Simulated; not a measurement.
# Calculations on WS2

## 1. Relaxation

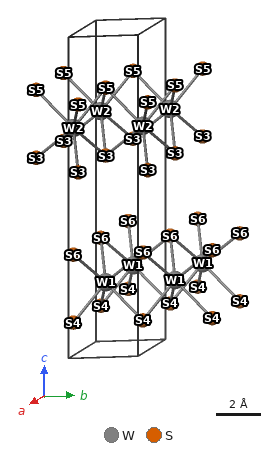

This is the input geometry for a relaxation of crystalline WS$_{2}$ (set up in P6_3/mmc). Style: ball-and-stick. Shown: the cell of the calculation, repeated 2 × 2 × 1 with one cell outlined, slightly off an axis.

Case: strain along c alone, the other axes held, atoms relaxed: +2.0 %.

Level of theory: DFT PBE, scalar-relativistic, plane waves, PAW.

Input file:
```yaml
crystal:
  lattice:
    - [3.1877751512, 0.0, 0.0]
    - [-1.5938875756, 2.7606942625, 0.0]
    - [0.0, 0.0, 15.1687271447]
  atoms:
    - { symbol: W, position: [0.3333333333, 0.6666666667, 0.25] }
    - { symbol: W, position: [0.6666666667, 0.3333333333, 0.75] }
    - { symbol: S, position: [0.3333333333, 0.6666666667, 0.6443542753] }
    - { symbol: S, position: [0.6666666667, 0.3333333333, 0.1443542753] }
    - { symbol: S, position: [0.3333333333, 0.6666666667, 0.8556457247] }
    - { symbol: S, position: [0.6666666667, 0.3333333333, 0.3556457247] }
basis:
  ecutwfc: 420
kpoints:
  mp_grid: { grid: [12, 12, 2] }
hamiltonian:
  xc: pbe
scf:
  occupations: { method: gaussian, width: 0.02 }
output:
  forces: true
  stress: true
  eigenvalues: true
relax:
  adjacent_minimum: "off"
  f_tol: 0.008
  max_steps: 40
```

Run as
```bash
dft run input.yaml --threads 1 --pin off --max-ram 2560MiB --backend cpu --events-out ev --progress --plain --runs-dir out
```

> Where does the relaxation end?

Over 2 accepted moves (3 points after the start) the energy falls by 6.2 meV per atom. The largest force component goes from 0.59 to 0.0055 eV/Å. 1 step only repeated the SCF at the same geometry. The largest moves, 0.032 Å, are those of S3, S4, S5 and S6. S5 goes along −c. W stays in place. The cell stays as it was. Among the contacts that change: W1–S4 2.440 → 2.420 Å. The space group stays P6_3/mmc (No. 194).

Limits of the set-up: without a dispersion correction the spacing of layers or molecules that only dispersion holds together is unreliable.

## 2. Relaxation

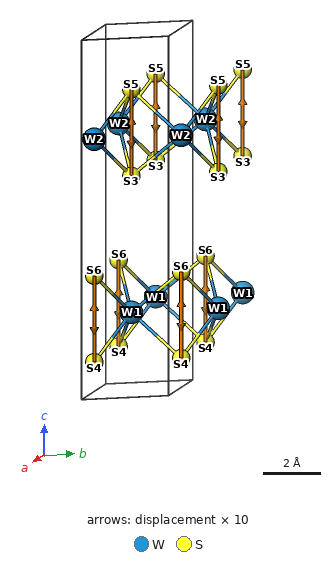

A relaxation of crystalline WS$_{2}$ (set up in P6_3/mmc). The starting structure is drawn; orange arrows show the displacements (the part carried along by the change of the cell is left out), magnified 10 times.

Style: ball-and-stick. Shown: the cell of the calculation, repeated 2 × 2 × 1 with one cell outlined, slightly off an axis.

Level of theory: DFT PBE, scalar-relativistic, plane waves, PAW. (plane-wave cutoff 420 eV; k-point mesh 12 × 12 × 2; occupations gaussian; smearing width 0.02 eV; no spin polarisation; cell and atoms relaxed; force threshold 0.005 eV/Å; at most 80 steps)

> Which element moves most?

Sulfur: up to 0.22 Å, against 0.00 Å for tungsten.

> Describe the change and its energy.

The largest moves relative to the cell, 0.22 Å, are those of S3, S4, S5 and S6. S4 goes along +c. W stays in place. Cell: a = b 3.184 → 3.188 Å (+0.1 %), c 12.978 → 14.871 Å (+14.6 %). Volume +14.8 %. Near-neighbour distances that change, for instance: W1–S4 2.411 → 2.420 Å. The space group stays P6_3/mmc (No. 194). Over 10 accepted moves (12 points after the start) the energy falls by 6.6 meV per atom. The largest force component goes from 0.2 to under 0.0001 eV/Å. Pressure: 1.76 GPa at the start and 0.00 GPa at the end. The SCF was repeated twice at an unchanged geometry on a basis and grid sized afresh for the cell, which shifted the energy by 0.6 meV per atom at most. The run took 2.1 min on 1 thread of Intel(R) Xeon(R) Platinum 8259CL CPU @ 2.50GHz (Skylake/Cascade Lake) (shared host), peak memory 0.52 GiB.

Limits of the set-up: without a dispersion correction the spacing of layers or molecules that only dispersion holds together is unreliable.

## 3. A change

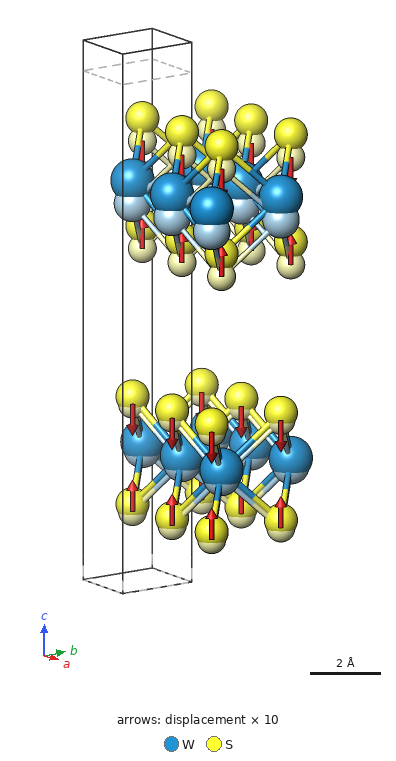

Solid WS$_{2}$ (set up in P6_3/mmc), drawn pale, and a changed version of it, drawn solid. The red arrows show how the atoms are displaced (without the part that the change of the cell carries along), magnified 10 times. The picture is a ball-and-stick view of the cell of the calculation, repeated 3 × 2 × 1 with one cell outlined, seen slightly off an axis.

The calculation used an electronic-structure code, DFT PBE, scalar-relativistic, plane waves, PAW. (plane-wave cutoff 420 eV; k-point mesh 12 × 12 × 2; occupations gaussian; smearing width 0.02 eV; no spin polarisation)

What was done to the structure, and with what result?

Strain along c alone, +6.0 %, is applied. The other axes are held and the atoms relaxed. Cell: a = b unchanged at 3.188 Å, c 14.871 → 15.764 Å (+6.0 %). Volume +6.0 %. The largest moves relative to the cell, 0.094 Å, are those of S atoms. W stays in place. The space group stays P6_3/mmc (No. 194). The energy changes by less than 1 meV per atom.

Limits of the set-up: without a dispersion correction the spacing of layers or molecules that only dispersion holds together is unreliable.
